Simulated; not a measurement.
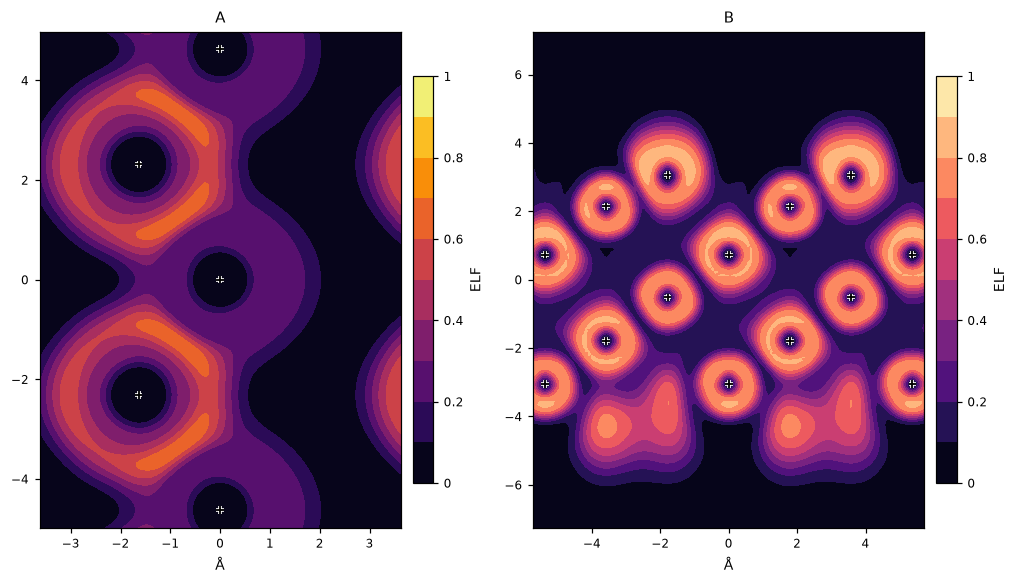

The ELF of 2 systems, each on a plane through atoms (crosses mark nuclei in the plane).

These are results of DFT PBE+D3(BJ), scalar-relativistic, plane waves, PAW, not measurements.

System 1: InSb, the (101) plane of the conventional cell. Space group F-43m.

```
In Sb
1.0
     6.54685    0.00000    0.00000
     0.00000    0.00000   -6.54685
     0.00000    6.54685    0.00000
In Sb
4 4
Direct
  0.50000 0.50000 0.00000
  0.00000 0.50000 0.50000
  0.00000 0.00000 0.00000
  0.50000 0.00000 0.50000
  0.75000 0.75000 0.25000
  0.25000 0.75000 0.75000
  0.25000 0.25000 0.25000
  0.75000 0.25000 0.75000
```

System 2: NbN (slab), the (110) plane of the calculation cell, a cut from vacuum to vacuum. Relaxed with some atoms held in place (force components of up to 1.2 eV/Å remain on those).

Match each panel to its system.

Answer. Panel A is system 1, InSb: the plane holds In and Sb. In–Sb (2.83 Å): the ELF peaks at about 0.65 between the atoms. Panel B is system 2, NbN: the plane holds Nb and N. Nb–N (2.01 Å): the ELF peaks at about 0.80 in the valence shell of N, 0.6 Å from its nucleus, and drops to about 0.30 between the two atoms (no localised pair shows between them).

Wall time of the runs: PBE+D3(BJ) cell relaxation (2 atoms), 9.5 s on 4 threads of Arm Neoverse V2; PBE+D3(BJ) relaxation (24 atoms), 3.4 min on 4 threads of AMD EPYC (Zen 3). This isn't a like-for-like benchmark. The hosts were shared, and the program was a development build.
